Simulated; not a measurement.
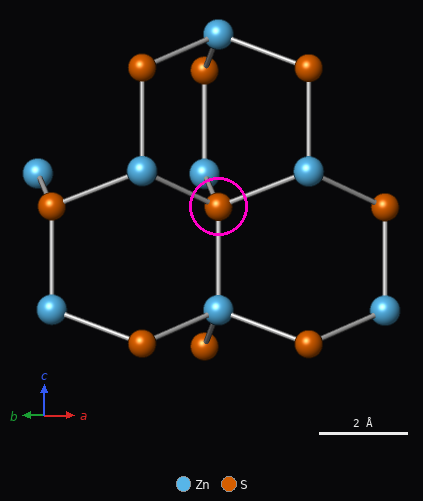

Perfect ZnS. Style: ball-and-stick. Shown: the atoms within 4.6 Å of one point, in a slice 5.0 Å thick across the line of sight, from a free direction.

All numbers below come from DFT PBE, scalar-relativistic, plane waves, PAW. Settings: plane-wave cutoff 420 eV; k-point mesh 2 × 2 × 2; occupations gaussian; smearing width 0.01 eV; no spin polarisation. The cell is small and the k-mesh coarse, so the numbers are rough. The axes drawn are those of the host's conventional cell.

A sulfur atom is replaced by selenium at the ringed place, in charge state 0. The supercell has 42 sites, and the atoms are relaxed at the host's cell.

> How do the neighbours respond?

In the host the S atom has 4 Zn at 2.36 Å; the Se atom ends with 4 Zn at 2.44 to 2.45 Å. Of the host's atoms, a zinc atom moves furthest from its site, by 0.09 Å. Relaxing the atoms from the host's sites lowers the energy by 0.13 eV. At a tolerance of 0.02 Å the relaxed supercell has space group R3.

The relaxed defect, seen from the same direction:

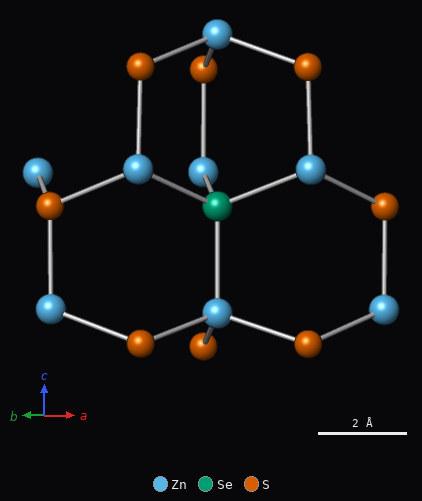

Wall times with 42 atoms in the input, where recorded: PBE single point, 11 s on 4 threads of Intel Xeon 6975P-C (Granite Rapids); PBE relaxation, 75 s on 4 threads of Arm Neoverse V2. Each time covers all that its run computed. The machines were shared, so the times are rough. The program was a development build.
